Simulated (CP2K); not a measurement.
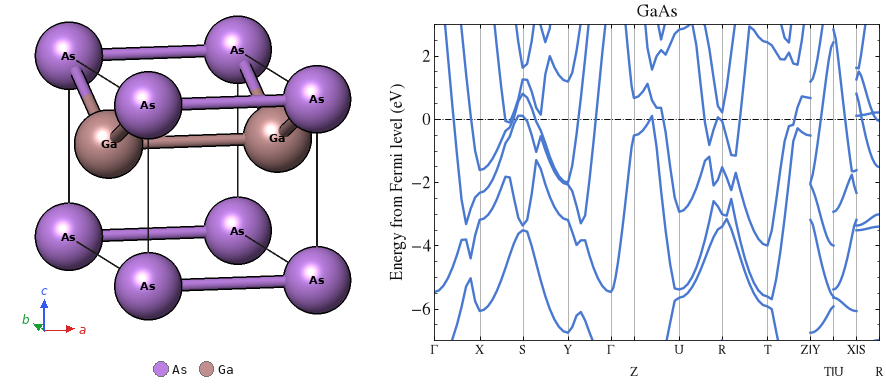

Band structure, beside the structure. Energies are counted from the Fermi level.

System: GaAs, space group Pmm2, 2 atoms in the cell; a = 2.68 Å, b = 5.27 Å, c = 2.82 Å, α = 90.00°, β = 90.00°, γ = 90.00°.

CP2K 2026.2; LDA, POTENTIAL_UZH As GTH-PBE-q5, Ga GTH-PBE-q13; TZVP-MOLOPT-PBE-GTH basis, no spin polarisation, no spin-orbit coupling, 10×5×9 k mesh, Fermi-Dirac smearing of 0.05 eV.

> Does this material conduct, going by its bands?

A metal: bands cross the Fermi level along this path.

The potentials were made for another functional. The basis of atomic orbitals isn't converged, which shifts gaps and empty levels. Spin-orbit coupling is left out, which matters for As. The cell is at −3 GPa in this functional. The usual form of GaAs is zincblende. Bands are joined in order of energy, so crossings between the computed points show as kinks or gaps. In reduced coordinates of the cell that was run, X is (−0.5, 0, 0), S is (−0.5, 0, −0.5), Y is (0, 0, −0.5), Z is (0, −0.5, 0), U is (−0.5, −0.5, 0), R is (−0.5, −0.5, −0.5) and T is (0, −0.5, −0.5).

Time and hardware: the LDA band structure behind this (2 atoms in its input) took 29 s (wall time) on one thread of Arm Neoverse V2. Launch command: `OMP_NUM_THREADS=1 cp2k.psmp -i gaas_bands.inp -o gaas_bands.out`. The host was shared, so the time is rough.
